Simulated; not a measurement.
# Run report: WTe$_{2}$, single-point calculation

- system: WTe$_{2}$ (P-6m2, 3 atoms in the cell)
- method: DFT, PBE, dispersion d3bj, plane waves, PAW

The structure derives from a Materials Project entry.

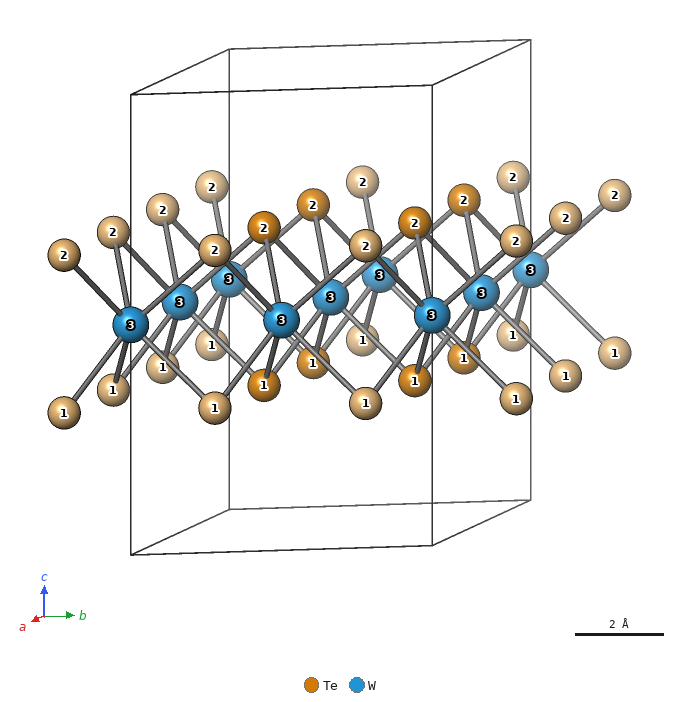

The structure as given in the input (ball-and-stick view of the 2 × 2 repeat of the cell, with the vacuum cut short, seen slightly off an axis; neighbours outside the cell are drawn fainter; atoms are numbered from 1 in the order of the input).

## The input
```yaml
crystal:
  lattice:
    - [3.5107561395, 0.0, 0.0]
    - [-1.7553780698, 3.0404040033, 0.0]
    - [0.0, 0.0, 17.855670193]
  atoms:
    - { symbol: Te, position: [0.3333333333, 0.6666666667, 0.897890159] }
    - { symbol: Te, position: [0.3333333333, 0.6666666667, 0.102109841] }
    - { symbol: W, position: [0.0, 0.0, 0.0] }
basis:
  ecutwfc: 420
kpoints:
  mp_grid: { grid: [9, 9, 2] }
hamiltonian:
  xc: pbe
  dispersion: d3bj
scf:
  max_iter: 80
output:
  forces: true
  eigenvalues: true
  stress: true
```

Hardware: 1 thread of Intel Xeon @ 2.90GHz (Ice Lake), 64 GiB of memory available, shared host.

Run as:
```bash
dft run input.yaml --threads 1 --pin off --max-ram 2560MiB --backend cpu --events-out ev --progress --plain --runs-dir out
```

## Output
```
Error: YAML parse error: `scf.occupations.method` is required: fixed only where the cell keeps a band gap throughout the run, explicit beside scf.occupations.values (under evaluate: without them), else a smearing such as fermi_dirac (scf.occupations.width is optional; its entry in the input reference gives the default)
```

## What the run reported

```csv
quantity,value
outcome,refused by the program
space group (tolerance 0.01 Å),P-6m2 (187)
```

## Diagnosis

This input holds a deliberate fault: no occupation method (`scf.occupations`). The program refused the input: “YAML parse error: `scf.occupations.method` is required: fixed only where the cell keeps a band gap throughout the run, explicit beside scf.occupations.values (under evaluate: without them), else a smearing such as fermi_dirac (scf.occupations.width is optional; its entry in the input reference gives the default)”

The run behind this (3 atoms in its input) lasted 0.04 s of wall time on one thread of Intel Xeon Platinum 8375C (Ice Lake). The machine was shared with other jobs. The program was a development build.
